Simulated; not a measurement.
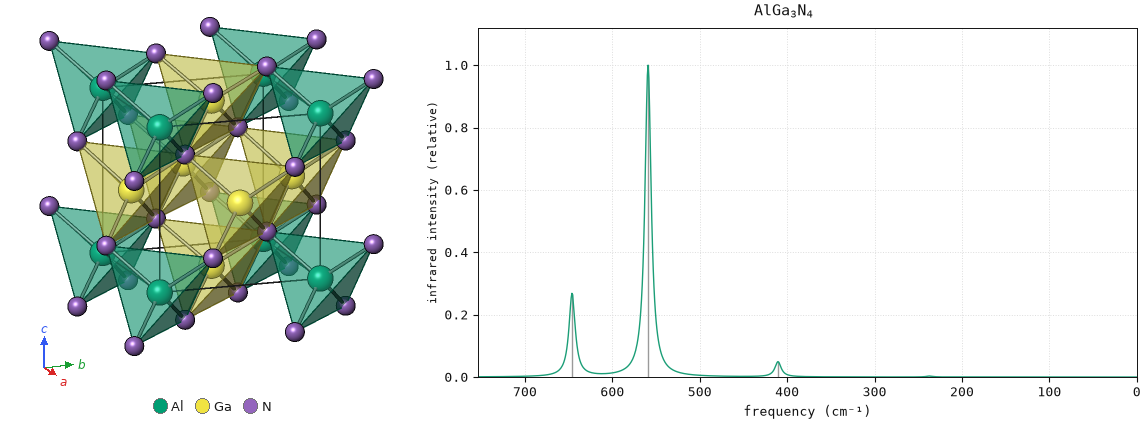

Plotted: infrared spectrum of the zone-centre phonons for AlGa₃N₄, space group P-43m (No. 215). Lines are broadened by Lorentzians of 8.6 cm⁻¹ full width; the spectrum is scaled to its strongest line. These are zero-field (TO) frequencies; inactive modes don't show. The conventional cell is drawn beside the plot.

The given structure:
```yaml
crystal:
  lattice:
    - [4.45629, 0.00000, 0.00000]
    - [0.00000, 4.45629, 0.00000]
    - [0.00000, 0.00000, 4.45629]
  atoms:
    - { symbol: Al, position: [0.00000, 0.00000, 0.00000] }
    - { symbol: Ga, position: [0.50000, 0.50000, 0.00000] }
    - { symbol: Ga, position: [0.50000, 0.00000, 0.50000] }
    - { symbol: Ga, position: [0.00000, 0.50000, 0.50000] }
    - { symbol: N, position: [0.75480, 0.75480, 0.24520] }
    - { symbol: N, position: [0.75480, 0.24520, 0.75480] }
    - { symbol: N, position: [0.24520, 0.75480, 0.75480] }
    - { symbol: N, position: [0.24520, 0.24520, 0.24520] }
```

Computed with an electronic-structure code: infrared-active and silent optical phonons at the zone centre of an insulator with atoms at rest in the given cell, intensity summed over the level, zero macroscopic field, imaginary frequencies are negative; PAW. Level: LDA, no spin polarisation.

| setting | value |
| --- | --- |
| wave cutoff | 420 eV |
| k mesh | 6×6×6 |
| occupations | fixed |
| volume relative to the relaxed cell | 1.02 |

Q: Which are the strongest infrared lines?

A: The strongest infrared line is at 559.2 cm⁻¹, followed by 646.1 (27 % of it).

Limits of the calculation: response not fully shown to be converged on the k mesh.

The computed values:

| frequency (cm⁻¹) | degeneracy | infrared ((D/Å)²/amu) |
| --- | --- | --- |
| 193.7 | 3 | 0 |
| 237.0 | 3 | 0.401 |
| 410.5 | 3 | 6.32 |
| 559.2 | 3 | 130 |
| 593.1 | 3 | 0 |
| 646.1 | 3 | 34.7 |
| 673.1 | 2 | 0 |
| 691.9 | 1 | 0 |

Time and hardware: the LDA phonon run behind this took 2.7 min of wall time on 2 threads of Arm Neoverse V2, with a peak memory of 1.8 GiB. Command: `dft run input.yaml --threads 2 --pin off --max-ram 6144MiB --backend cpu --events-out ev --progress --plain --runs-dir out`. The host was shared, and the program was a development build.
